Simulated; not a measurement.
C48N: single-point calculation (part 2 of 2)

The same run, continued: C48N (defect cell, 49 atoms in the cell); DFT PBE, scalar-relativistic, plane waves, PAW, spin-polarised; cutoff 420 eV, 2×2×2 k-mesh, Gaussian smearing of 0.05 eV, collinear spins. The structure derives from an entry of the Crystallography Open Database.

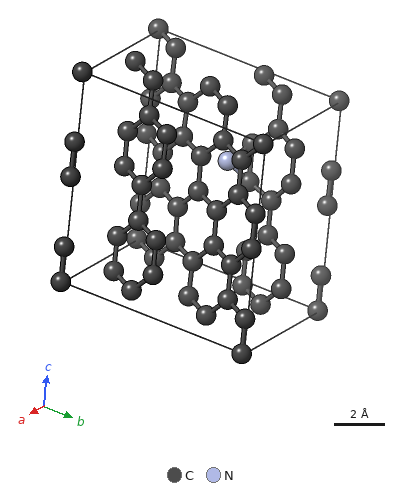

The structure (ball-and-stick view of the cell of the calculation, seen slightly off an axis). An atom can appear more than once, as a periodic image.

**The program's output, continued**
```
--- Forces (eV/Å), atoms counted from 1 ---
  atom   1  C     -0.00229127     0.00256501     0.00047173
  atom   2  C      0.00128774    -0.00926823     0.00029466
  atom   3  C      0.00098029     0.00124507    -0.00897274
  atom   4  C     -0.00388639     0.00852138    -0.00145768
  atom   5  C     -0.01778547    -0.00002585    -0.01645043
  atom   6  C     -0.00958385    -0.00670611    -0.00133195
  atom   7  C      0.00912762    -0.00846854     0.00016828
  atom   8  C      0.01459787    -0.00052442    -0.01350468
  atom   9  C     -0.00072141     0.00963240     0.00076763
  atom  10  C     -0.00632155     0.00255320    -0.00182788
  atom  11  C     -0.00545349    -0.00729260    -0.00022239
  atom  12  C     -0.00614047    -0.00006697    -0.00103765
  atom  13  C     -0.00738473    -0.00434969     0.00316242
  atom  14  C      0.00357043     0.00715825     0.00215449
  atom  15  C     -0.00224471    -0.00362817     0.00120154
  atom  16  C      0.00967305    -0.00518649     0.00327689
  atom  17  C      0.02167643     0.02381684    -0.01671596
  atom  18  C     -0.00639521     0.00203255     0.00242580
  atom  19  C      0.00754436    -0.00501459     0.00360034
  atom  20  C      0.00165640    -0.01172122     0.00764412
  atom  21  C     -0.00582532    -0.00386165     0.00192192
  atom  22  C     -0.01350461     0.00755891     0.00911596
  atom  23  C      0.00431608    -0.00333998     0.00477554
  atom  24  C      0.00598379    -0.00523463     0.00379776
  atom  25  C      0.00055180     0.00350291    -0.00660601
  atom  26  C     -0.00644020    -0.00329606    -0.00496961
  atom  27  C      0.00460982    -0.00078421    -0.00242793
  atom  28  C      0.00706252     0.01005541    -0.00788944
  atom  29  C      0.00172557    -0.00786728    -0.01041871
  atom  30  C     -0.00001281    -0.01244236    -0.00446077
  atom  31  C     -0.00609211     0.00021809    -0.00496904
  atom  32  C     -0.01165749     0.00910788    -0.00210322
  atom  33  C      0.00683540     0.00599879    -0.00360312
  atom  34  C      0.00896259    -0.00394113    -0.00653358
  atom  35  C     -0.00140454    -0.00672200    -0.00561779
  atom  36  C      0.00084307    -0.00364582    -0.00601147
  atom  37  C      0.00387394     0.00026269     0.00513961
  atom  38  C     -0.00136131     0.00209673     0.00577262
  atom  39  C     -0.00847207    -0.00271371     0.00237604
  atom  40  C     -0.00135136     0.00623565     0.00772101
  atom  41  C     -0.00621249    -0.00547942     0.00400391
  atom  42  C      0.01098772     0.00778110     0.00225229
  atom  43  C     -0.00313243     0.00698092     0.00475293
  atom  44  C     -0.01475808    -0.01561679     0.01494853
  atom  45  C      0.00782334     0.00339156     0.00235182
  atom  46  C      0.00629745     0.00318827     0.00466946
  atom  47  C      0.00352802     0.00780461     0.00310986
  atom  48  C      0.00114526     0.00157656     0.00488286
  atom  49  N      0.00377193     0.00391352     0.02037260
  max |Σ_I F_I| component: 8.61e-7 eV/Å
--- Band table (eV; the first three rows and the last of 16) ---
  k-point 0 ↑: bands = ["-13.9190", "-12.5300", "-12.0629", "-10.7156", "-10.6971", "-10.6572", "-10.6191", "-10.6090", "-10.5764", "-10.5385", "-10.5026", "-10.4967", "-10.4376", "-10.4002", "-8.6500", "-7.3447", "-7.3257", "-7.3036", "-7.2796", "-7.2723", "-6.7831", "-6.3047", "-6.2553", "-6.2422", "-6.2245", "-6.1869", "-5.9230", "-5.7219", "-5.6952", "-5.6338", "-5.6197", "-5.5995", "-5.5324", "-5.5188", "-4.2012", "-3.6066", "-3.5621", "-3.5476", "-3.2765", "-1.4530", "-1.1993", "-0.8756", "-0.8436", "-0.8379", "-0.8243", "-0.8103", "-0.7923", "-0.7837", "-0.7666", "-0.7562", "-0.7256", "-0.5790", "0.2303", "0.2613", "0.4452", "0.5069", "0.5147", "0.5205", "0.5267", "0.5323", "0.5386", "0.5439", "0.5566", "0.5599", "0.5639", "0.5704", "0.5745", "0.5822", "0.5931", "0.6072", "0.7136", "0.7247", "1.0921", "1.2897", "1.4089", "1.4200", "1.4364", "1.6216", "1.9274", "1.9500", "2.4697", "2.5032", "3.1364", "3.2556", "3.7353", "3.8912", "3.9181", "3.9508", "4.3675", "4.4129", "4.5446", "4.7422", "4.9804", "5.2624", "5.7629", "6.3704", "6.4171", "6.8557", "7.0195", "7.0659", "7.1549", "7.6868", "7.9757", "8.4157", "8.6148", "8.6573", "8.9150", "9.2549", "9.8554", "11.4996", "12.1973", "13.1360", "13.1760", "13.1839", "13.2193", "13.2414", "13.2864"]
  k-point 1 ↑: bands = ["-13.8946", "-12.1694", "-12.0281", "-11.8719", "-11.5359", "-11.0993", "-11.0639", "-10.9706", "-10.2784", "-9.2368", "-9.2075", "-9.1888", "-9.1757", "-9.1278", "-9.0962", "-9.0571", "-8.5526", "-8.3576", "-8.2101", "-8.1222", "-7.5082", "-6.9166", "-6.8783", "-6.8632", "-5.8856", "-5.8434", "-5.8312", "-5.8013", "-5.4792", "-3.8529", "-3.7017", "-3.6818", "-3.6735", "-3.6564", "-3.6226", "-3.5788", "-3.5726", "-3.5720", "-3.5486", "-3.5160", "-2.7643", "-2.0443", "-1.9718", "-1.9610", "-1.9220", "-1.3295", "-1.3143", "-1.2404", "-1.2209", "-0.9247", "-0.6735", "-0.5401", "-0.4570", "-0.4489", "-0.2919", "0.2183", "0.3573", "0.3691", "0.3910", "0.3955", "0.4145", "0.4166", "0.4284", "0.8247", "0.8440", "0.9323", "0.9554", "1.2370", "1.5795", "1.5818", "1.9045", "1.9112", "1.9378", "2.0556", "2.1771", "2.2184", "2.2358", "2.4282", "2.7668", "2.8622", "2.9112", "2.9204", "2.9365", "3.0045", "3.0518", "3.0830", "3.4064", "3.5015", "3.5148", "3.5366", "4.3910", "4.4590", "4.8819", "4.9292", "4.9951", "5.2443", "5.3698", "5.8587", "6.2266", "8.3835", "8.5662", "8.6147", "9.1982", "9.2734", "9.6934", "9.7736", "10.1128", "10.2934", "10.5126", "10.5503", "10.5970", "10.7458", "10.8355", "10.8817", "11.7728", "12.1661", "12.3789"]
  k-point 2 ↑: bands = ["-13.8929", "-12.1300", "-12.0400", "-11.8888", "-11.5475", "-11.1795", "-11.0457", "-10.9577", "-10.2147", "-9.3107", "-9.2336", "-9.2306", "-9.1506", "-9.1000", "-9.0417", "-9.0284", "-8.5656", "-8.3332", "-8.2292", "-8.1532", "-7.0291", "-6.9300", "-6.9158", "-6.8372", "-6.8138", "-5.8700", "-5.8569", "-5.7749", "-4.7611", "-3.8067", "-3.7286", "-3.6946", "-3.6601", "-3.6546", "-3.6030", "-3.5716", "-3.5712", "-3.5629", "-3.5160", "-3.4964", "-3.1675", "-2.0246", "-1.9789", "-1.9667", "-1.7647", "-1.4464", "-1.2498", "-1.2432", "-1.1219", "-0.7744", "-0.7377", "-0.6145", "-0.4735", "-0.4626", "-0.2285", "0.1547", "0.3048", "0.3510", "0.3818", "0.3846", "0.3912", "0.4096", "0.4525", "0.4888", "0.5802", "0.6975", "1.1713", "1.4058", "1.7564", "1.8463", "1.9326", "1.9393", "1.9557", "2.1216", "2.1888", "2.2531", "2.2650", "2.4263", "2.5268", "2.6416", "2.7140", "2.8834", "2.8881", "2.9433", "3.0491", "3.2158", "3.6722", "3.7377", "3.7851", "3.8250", "4.0031", "4.3188", "4.6351", "4.8504", "4.9863", "5.2434", "5.5750", "6.2028", "6.6442", "7.8125", "8.3763", "8.4500", "8.6897", "9.5496", "9.6786", "10.0466", "10.1734", "10.1939", "10.3614", "10.5222", "10.7106", "10.7991", "11.0577", "11.2547", "12.0073", "12.5400", "12.8056"]
  k-point 7 ↓: bands = ["-13.6920", "-12.0893", "-12.0378", "-11.9585", "-11.5484", "-11.1722", "-11.0298", "-10.8850", "-10.2440", "-9.3035", "-9.2717", "-9.2463", "-9.1584", "-9.0487", "-9.0186", "-8.9897", "-8.5095", "-8.2857", "-8.2507", "-8.1918", "-7.4701", "-6.8971", "-6.8731", "-6.8695", "-5.8729", "-5.8586", "-5.8485", "-5.8101", "-5.3745", "-3.8588", "-3.7361", "-3.7096", "-3.6760", "-3.6404", "-3.5792", "-3.5692", "-3.5609", "-3.5440", "-3.5354", "-3.5024", "-2.6682", "-2.0181", "-1.9673", "-1.9634", "-1.9161", "-1.2840", "-1.2739", "-1.2431", "-1.1882", "-0.5912", "-0.5238", "-0.4684", "-0.4314", "-0.3210", "-0.3128", "0.0888", "0.1480", "0.2059", "0.3010", "0.3643", "0.3806", "0.4015", "0.4093", "0.4314", "0.4557", "0.5449", "1.1662", "1.3479", "1.8326", "1.8953", "1.9086", "1.9484", "2.0289", "2.0986", "2.1833", "2.2232", "2.2344", "2.3432", "2.4890", "2.5022", "2.9010", "2.9115", "2.9192", "2.9586", "3.1316", "3.3406", "3.8692", "4.0104", "4.0283", "4.0683", "4.1031", "4.2571", "4.8112", "5.0814", "5.1079", "5.1975", "5.4201", "5.6977", "6.8695", "8.3747", "8.4131", "8.5080", "9.1374", "9.3014", "9.7131", "9.7833", "10.0254", "10.1419", "10.2576", "10.3138", "10.7296", "10.9501", "11.2057", "11.2239", "12.1280", "13.1280", "13.1974"]
--- Löwdin populations: 49 sites ---
  site symbol       q [e]    m [muB]
     0      C      3.9619     0.0057
     1      C      3.9644     0.0037
     2      C      3.9588     0.0102
     3      C      3.9618     0.0055
     4      C      3.9245     0.0064
     5      C      3.9582     0.0106
     6      C      3.9612     0.0063
     7      C      3.9484     0.0123
     8      C      3.9619     0.0055
     9      C      3.9548     0.0112
    10      C      3.9573     0.0059
    11      C      3.9581     0.0080
    12      C      3.9624    -0.0003
    13      C      3.9677     0.0044
    14      C      3.9718    -0.0010
    15      C      3.9657     0.0036
    16      C      3.8608    -0.0113
    17      C      3.9628     0.0007
    18      C      3.9698     0.0024
    19      C      3.9616     0.0115
    20      C      3.9606     0.0014
    21      C      3.9601     0.0074
    22      C      3.9701    -0.0013
    23      C      3.9643    -0.0011
    24      C      3.9596    -0.0153
    25      C      3.9625    -0.0165
    26      C      3.9654    -0.0081
    27      C      3.9653    -0.0069
    28      C      3.9241    -0.0113
    29      C      3.9612    -0.0110
    30      C      3.9329    -0.0134
    31      C      3.9584    -0.0163
    32      C      3.9669    -0.0075
    33      C      3.9611    -0.0088
    34      C      3.9605    -0.0112
    35      C      3.9612    -0.0136
    36      C      3.9698     0.0020
    37      C      3.9726     0.0014
    38      C      3.9608     0.0110
    39      C      3.9611     0.0023
    40      C      3.9683     0.0143
    41      C      3.9733     0.0039
    42      C      3.9704     0.0010
    43      C      3.8616    -0.0102
    44      C      3.9642     0.0052
    45      C      3.9729     0.0036
    46      C      3.9688     0.0090
    47      C      3.9656     0.0032
    48      N      5.3103     0.4431
  spilling = 0.008896 (of n_electrons = 197.000000)
--- Band densities, each state counted as filled ---
  window                                       electrons  max residual (eV)  cut levels
  e_range: [-0.25, 0.25]             1.125000 + 1.875000             9.0e-5           0
  e_range: [-1.2, 0]                 2.250000 + 2.000000             1.8e-6           0
  e_range: [0, 1.2]                  1.500000 + 1.875000             1.1e-4           0
```

**Results in brief**

| quantity | value |
| --- | --- |
| outcome | converged |
| electrons treated | 197 |
| free energy | −12422.9495 eV |
| Fermi energy | 6.921 eV |
| gap on the k-point mesh | none (metallic) |
| net moment of the cell | 0.46 μB |
| integrated absolute moment | 0.74 μB |
| largest force (length of the vector) | 0.036 eV/Å |
| wall time | 24 s (CPU time 95 s) |
| peak memory | 1.8 GiB |

**Notes**

Notes on the run: no lower state was ruled out.

Hardware: 4 threads of Arm Neoverse V2. The host was shared, and the program was a development build.
